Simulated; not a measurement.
# GaIr (P1): convergence with wavefunction cutoff

Aim: find how far wavefunction cutoff must go before the results for GaIr settle, at PBEsol. This setting moves, with any that are tied to it; all else stays.

All numbers are computed with an electronic-structure code; they aren't measurements. Logs are shortened: lines on timing, memory, paths and dates and some standing lists are left out, and cuts for length are marked.

### 1 The cell of the first run

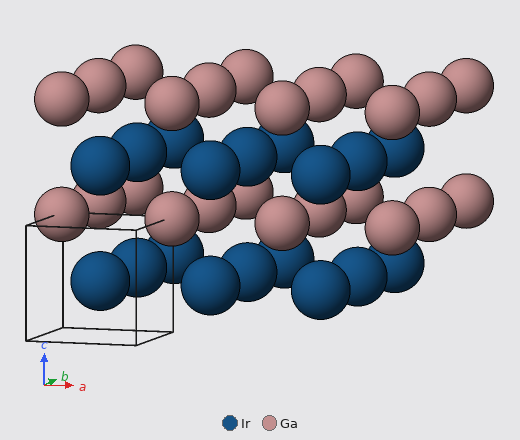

The structure, seen slightly off an axis (iridium blue, gallium pink).

The cell isn't the ideal one: atoms moved at random, drawn with an rms of 0.05 Å.

### 2 With wavefunction cutoff 200 eV

File input.yaml:

```yaml
crystal:
  lattice:
    - [3.004, 0.0, 0.0]
    - [0.0, 3.004, 0.0]
    - [0.0, 0.0, 3.004]
  atoms:
    - { symbol: Ir, position: [0.506631, 0.500534, 0.481501] }
    - { symbol: Ga, position: [-0.005844, -0.01528, -0.017033] }
hamiltonian:
  xc: pbesol
  pseudopotentials: { kind: paw }
kpoints:
  mp_grid: { grid: [6, 6, 6] }
scf:
  occupations: { method: fermi_dirac, width: 0.1 }
output:
  forces: true
  stress: true
  eigenvalues: true
basis:
  ecutwfc: "200 eV"
```

Potentials or basis: built-in PAW.

The run is started by

```console
$ dft run input.yaml --threads 2 --pin off --max-ram 5632MiB --backend cpu --events-out ev --progress --plain --runs-dir out
```

Standard output:

```text
Warning: basis.ecutwfc = 200 eV is below the records' recommended 420 eV, and the density's cutoff is lower with it unless basis.ecutrho_ratio is high enough to keep the records' density cutoff: compare with a run at a higher cutoff
Warning: RAYON_NUM_THREADS=2 ignored (pool sized by the plan → 2); use --threads N
Engine: dft, aarch64-unknown-linux-gnu
Pseudopotentials: kind: paw
Pseudopotential: Ir, paw, valence charge 17, recommended cutoff 420 eV (normal), Ir.paw
Pseudopotential: Ga, paw, valence charge 13, recommended cutoff 420 eV (normal), Ga.paw
Functional definition: PBEsol
  exchange = pbesol_x
  correlation = pbesol_c
Crystal: 2 atoms, lattice volume = 27.108 Å³
Basis set: ecut = 200 eV, 171 PW (Γ), exchange–correlation on 30×30×30 points (8 copies of the dense FFT grid, shifted against one another)
Bands: 19, of which v1, the nominal top of the filled ones, is band 15 counted from 1 (14 counted from 0)
Symmetry: 1 space group operations
Space group: P1 (ITA 1), of the structure as read, at distance tolerance 3.0e-5 Å
k-points: 112 of 216 (time reversal used)
Non-local potential: Ir, projectors of the file, l = 0: 3, l = 1: 2, l = 2: 2, l = 3: 1
Non-local potential: Ga, projectors of the file, l = 0: 2, l = 1: 2, l = 2: 3, l = 3: 1
PAW form: soft (Blöchl's): semilocal exchange-correlation on the pseudo side does not see the compensation charge
PAW frozen core: Ir, regenerated for the run's functional, and the local potential with it (the file was generated under x = pbe(κ = 0.804, μ = 0.2195149727645171), c = pbe(β = 0.06672455060314922))
PAW frozen core: Ga, regenerated for the run's functional, and the local potential with it (the file was generated under x = pbe(κ = 0.804, μ = 0.2195149727645171), c = pbe(β = 0.06672455060314922))
PAW one-centre angular grid: Ir, 590 points (default); XC on 64 Gauss nodes
PAW one-centre angular grid: Ga, 590 points (default); XC on 64 Gauss nodes
Initial density: superposition of atomic densities (neutral atoms: chi_scale 0, normalization atom), corrected by the library's trained network
Initial wavefunctions: pseudopotential atomic-orbital guess
Functional: x = pbesol(κ = 0.804, μ = 0.12345679012345678), c = pbesol(β = 0.046)
SCF iter   1: F=—  HF=-15528.335485 eV  |F-HF|=—  |Δ(HF+E_count)|=         —  Δρ=1.33e-1  dr2=2.88e0  ethr=1.77e-3  ⟨swp⟩=4.3  Hψ=8129  notcnv=0
preconditioner: auto → none  [metal: Δε(μ)=0.201 eV  Ē_g=14.647 eV  σ=0.100 eV  W_gap=0.45  n_scr=6 (ndim 8)  ℏωp=33.5 eV  f_vac=0.000  D(μ)=0.88/eV (n_scr^D=6)  sad-step TF]
SCF iter   2: F=—  HF=-15525.667887 eV  |F-HF|=—  |Δ(HF+E_count)|=    2.67e0  Δρ=7.29e-2  dr2=1.39e0  ethr=1.77e-3  ⟨swp⟩=2.6  Hψ=5317  notcnv=0
SCF iter   3: F=—  HF=-15525.171189 eV  |F-HF|=—  |Δ(HF+E_count)|=   4.97e-1  Δρ=1.35e-2  dr2=3.06e-2  ethr=1.77e-3  ⟨swp⟩=2.0  Hψ=4256  notcnv=0
SCF iter   4: F=—  HF=-15525.162972 eV  |F-HF|=—  |Δ(HF+E_count)|=   8.22e-3  Δρ=2.82e-3  dr2=4.94e-4  ethr=1.02e-4  ⟨swp⟩=2.1  Hψ=4445  notcnv=0
SCF iter   5: F=—  HF=-15525.163427 eV  |F-HF|=—  |Δ(HF+E_count)|=   4.55e-4  Δρ=2.02e-4  dr2=5.39e-6  ethr=1.65e-6  ⟨swp⟩=1.0  Hψ=2128  notcnv=0
SCF iter   6: F=—  HF=-15525.163401 eV  |F-HF|=—  |Δ(HF+E_count)|=   2.59e-5  Δρ=5.43e-5  dr2=3.52e-7  ethr=1.80e-8  ⟨swp⟩=2.0  Hψ=3358  notcnv=0
SCF iter   7: F=-15525.163401 eV  HF=-15525.163401 eV  |F-HF|=1.09e-8  |Δ(HF+E_count)|=   1.25e-7  Δρ=1.29e-5  dr2=1.84e-8  ethr=3.33e-10  ⟨swp⟩=4.2  Hψ=6655  notcnv=0
SCF 1 converged in 7 iterations: F = -15525.163401 eV  dr2 = 1.84e-8
SCF converged after 7 iterations
Free energy (F): -15525.163401 eV
Harris-Foulkes:  -15525.163401 eV  (|F-HF|=1.09e-8)
Internal energy: -15525.127332 eV  (E = F + TS)
E sigma→0 (E₀):  -15525.145367 eV
Entropy (-TS):   -0.036069 eV (-18.034 meV/atom)
Fermi energy:    21.052781 eV
--- Per-component energies (eV) ---
  E_band       = -120.301957
  E_kinetic    = 760.966641
  E_local      = -2573.482080  (includes V_loc(G=0)·N_el)
  E_nonlocal   = 528.657923
  E_hartree    = 1130.701393
  E_xc         = -339.060607
  E_vxc        = -363.489463  (∫ρ·V_xc dr)
  E_paw        = -11070.832953  (= ΣΔE_a)
  E_vpaw       = -734.311522  (= ΣTr[D̂ρ^β])
  E_aug_tail   = -0.043130  (compensation charges beyond the density's cutoff)
  E_ewald      = -3963.162780
  E_core_change = 1.128263  (= ΣΔE_core)
  E_smearing   = -0.036069  (= −TS)
  E_closure    = -0.000000  (closes the sum)
  Σ components = -15525.163401   (vs F -15525.163401, Δ=0.00e0)
--- Forces (eV/Å), atoms counted from 1 ---
  atom   1  Ir    -0.37333353    -0.47073023     0.04425411
  atom   2  Ga     0.37323516     0.47060571    -0.04424132
  max |Σ_I F_I| component: 1.25e-4 eV/Å
--- Stress (GPa, compression-positive) ---
        0.412111       0.847564      -0.079053
        0.847564       0.319760      -0.099979
       -0.079053      -0.099979       0.565275
  P = ⅓ Tr σ = 0.4324 GPa (4.324 kbar)
--- Band table (eV; the first three rows and the last of 112) ---
  k-point 0: bands = ["-74.4812", "-29.9276", "-29.9272", "-29.9272", "1.1756", "1.1757", "1.8175", "1.8201", "1.8225", "7.7821", "15.3144", "15.3174", "19.4230", "19.4260", "19.4287", "24.7731", "24.7809", "24.7869", "29.7825"]
  k-point 1: bands = ["-74.4745", "-29.9682", "-29.9666", "-29.8088", "1.1983", "1.4469", "1.6741", "1.7588", "1.7627", "8.3469", "15.4255", "15.5503", "18.7186", "18.7261", "19.3351", "22.5031", "26.0784", "26.0919", "31.2635"]
  k-point 2: bands = ["-74.4755", "-30.0179", "-30.0157", "-29.8898", "1.0616", "1.5137", "1.5174", "1.6856", "1.7262", "9.9537", "14.8469", "15.5715", "17.5038", "17.5113", "19.4053", "21.0036", "28.7134", "28.7501", "30.4972"]
  k-point 111: bands = ["-74.4572", "-29.9213", "-29.9208", "-29.9188", "1.5484", "1.5499", "1.5509", "2.2911", "2.2916", "14.0621", "14.0743", "14.0768", "18.8890", "21.2500", "21.2507", "24.9194", "24.9244", "24.9439", "26.9653"]
```

Wall time 1.2 s (2 threads of Arm Neoverse V2, shared host); peak memory 0.28 GiB.

What came out:

| Property | Result |
| --- | --- |
| Free energy | -15525.1634 eV |
| Pressure | 0.4 GPa |
| Largest force | 0.602 eV/Å |
| Band gap on the k mesh | none (metal or under the smearing width) |

### 3 With wavefunction cutoff 250 eV

input.yaml, as its differences from that of step 2:

```diff
@@ -20,2 +20,2 @@
 basis:
-  ecutwfc: "200 eV"
+  ecutwfc: "250 eV"
```

Potentials or basis: built-in PAW.

The run is started by

```console
$ dft run input.yaml --threads 2 --pin off --max-ram 5632MiB --backend cpu --events-out ev --progress --plain --runs-dir out
```

Wall time 1.5 s (2 threads of Arm Neoverse V2, shared host); peak memory 0.3 GiB.

Results:

```yaml
Free_energy: -15540.0230 eV
Pressure: 0.3 GPa
Largest_force: 0.249 eV/Å
Band_gap_on_the_k_mesh: none (metal or under the smearing width)
```

### 4 With wavefunction cutoff 300 eV

input.yaml, as its differences from that of step 3:

```diff
@@ -20,2 +20,2 @@
 basis:
-  ecutwfc: "250 eV"
+  ecutwfc: "300 eV"
```

The run is started by

```console
$ dft run input.yaml --threads 2 --pin off --max-ram 5632MiB --backend cpu --events-out ev --progress --plain --runs-dir out
```

Run time: 1.6 s. Hardware: 2 threads of Arm Neoverse V2, shared host; peak memory 0.31 GiB.

What came out:

```yaml
Free_energy: -15542.6937 eV
Pressure: 6.0 GPa
Largest_force: 0.412 eV/Å
Band_gap_on_the_k_mesh: none (metal or under the smearing width)
```

### 5 With wavefunction cutoff 350 eV

input.yaml, as its differences from that of step 4:

```diff
@@ -20,2 +20,2 @@
 basis:
-  ecutwfc: "300 eV"
+  ecutwfc: "350 eV"
```

The run is started by

```console
$ dft run input.yaml --threads 2 --pin off --max-ram 5632MiB --backend cpu --events-out ev --progress --plain --runs-dir out
```

It took 1.9 s on 2 threads of Arm Neoverse V2, shared host; peak memory 0.33 GiB.

What came out:

| Quantity | Value |
| --- | --- |
| Free energy | -15543.0085 eV |
| Pressure | 4.6 GPa |
| Largest force | 0.422 eV/Å |
| Band gap on the k mesh | none (metal or under the smearing width) |

### 6 With wavefunction cutoff 400 eV

input.yaml, as its differences from that of step 5:

```diff
@@ -20,2 +20,2 @@
 basis:
-  ecutwfc: "350 eV"
+  ecutwfc: "400 eV"
```

Potentials or basis: built-in PAW.

The run is started by

```console
$ dft run input.yaml --threads 2 --pin off --max-ram 5632MiB --backend cpu --events-out ev --progress --plain --runs-dir out
```

It took 2.1 s on 2 threads of Arm Neoverse V2, shared host; peak memory 0.34 GiB.

The run converged. Its results:

```
Free energy            : -15543.0245 eV
Pressure               : 4.6 GPa
Largest force          : 0.418 eV/Å
Band gap on the k mesh : none (metal or under the smearing width)
```

### 7 With wavefunction cutoff 450 eV

input.yaml, as its differences from that of step 6:

```diff
@@ -20,2 +20,2 @@
 basis:
-  ecutwfc: "400 eV"
+  ecutwfc: "450 eV"
```

The run is started by

```console
$ dft run input.yaml --threads 2 --pin off --max-ram 5632MiB --backend cpu --events-out ev --progress --plain --runs-dir out
```

Wall time 2.6 s (2 threads of Arm Neoverse V2, shared host); peak memory 0.35 GiB.

The run converged. Its results:

```yaml
Free_energy: -15543.0271 eV
Pressure: 4.5 GPa
Largest_force: 0.418 eV/Å
Band_gap_on_the_k_mesh: none (metal or under the smearing width)
```

### 8 With wavefunction cutoff 500 eV

input.yaml, as its differences from that of step 7:

```diff
@@ -20,2 +20,2 @@
 basis:
-  ecutwfc: "450 eV"
+  ecutwfc: "500 eV"
```

The run is started by

```console
$ dft run input.yaml --threads 2 --pin off --max-ram 5632MiB --backend cpu --events-out ev --progress --plain --runs-dir out
```

It took 2.8 s on 2 threads of Arm Neoverse V2, shared host; peak memory 0.36 GiB.

It converged, with:

```yaml
Free_energy: -15543.0290 eV
Pressure: 4.5 GPa
Largest_force: 0.418 eV/Å
Band_gap_on_the_k_mesh: none (metal or under the smearing width)
```

### 9 With wavefunction cutoff 600 eV

input.yaml, as its differences from that of step 8:

```diff
@@ -20,2 +20,2 @@
 basis:
-  ecutwfc: "500 eV"
+  ecutwfc: "600 eV"
```

Potentials or basis: built-in PAW.

The run is started by

```console
$ dft run input.yaml --threads 2 --pin off --max-ram 5632MiB --backend cpu --events-out ev --progress --plain --runs-dir out
```

It took 3.4 s on 2 threads of Arm Neoverse V2, shared host; peak memory 0.38 GiB.

It converged, with:

- Free energy: -15543.0296 eV
- Pressure: 4.5 GPa
- Largest force: 0.418 eV/Å
- Band gap on the k mesh: none (metal or under the smearing width)

### 10 With wavefunction cutoff 800 eV

input.yaml, as its differences from that of step 9:

```diff
@@ -20,2 +20,2 @@
 basis:
-  ecutwfc: "600 eV"
+  ecutwfc: "800 eV"
```

The run is started by

```console
$ dft run input.yaml --threads 2 --pin off --max-ram 5632MiB --backend cpu --events-out ev --progress --plain --runs-dir out
```

Wall time 7.7 s (2 threads of Arm Neoverse V2, shared host); peak memory 0.44 GiB.

The run converged. Its results:

```yaml
Free_energy: -15543.0299 eV
Pressure: 4.5 GPa
Largest_force: 0.418 eV/Å
Band_gap_on_the_k_mesh: none (metal or under the smearing width)
```

### 11 The series at a glance

```
wavefunction cutoff  energy less the tightest run, at zero smearing (meV/atom)  pressure (GPa)  largest force (eV/Å)  SCF cycles  CPU time (s)  peak memory (GiB)
             200 eV                                                    8935.74            0.43                 0.602           7           2.3               0.28
             250 eV                                                    1503.23            0.27                 0.249           7           2.8                0.3
             300 eV                                                     168.00            5.98                 0.412           6           3.1               0.31
             350 eV                                                      10.71            4.64                 0.422           6           3.6               0.33
             400 eV                                                       2.72            4.56                 0.418           6             4               0.34
             450 eV                                                       1.41            4.54                 0.418           6           5.1               0.35
             500 eV                                                       0.47            4.53                 0.418           6           5.5               0.36
             600 eV                                                       0.15            4.53                 0.418           6           6.7               0.38
             800 eV                                                       0.00            4.52                 0.418           7            15               0.44
```

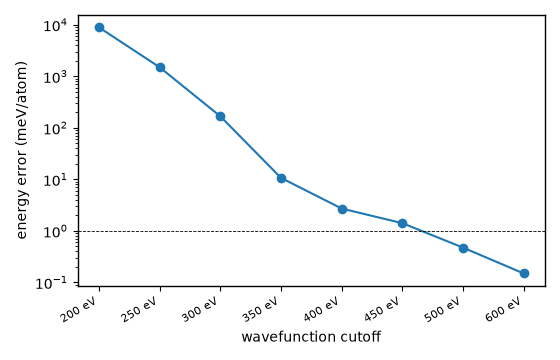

Size of the energy error against the tightest run, which is left out; errors under 0.01 meV/atom are drawn at 0.01, and the dashed line marks 1 meV/atom.

Against the tightest run, the energy stays within 1 meV/atom from 500 eV on; the pressure stays within 0.1 GPa from 400 eV on; the largest force stays within 0.005 eV/Å from 350 eV on. The tightest run that finished is the yardstick and may itself not be fully converged.

Caveats: the PAW data sets come from PBE, with cores solved anew for the run's functional, which leaves a small shift of forces and pressure.
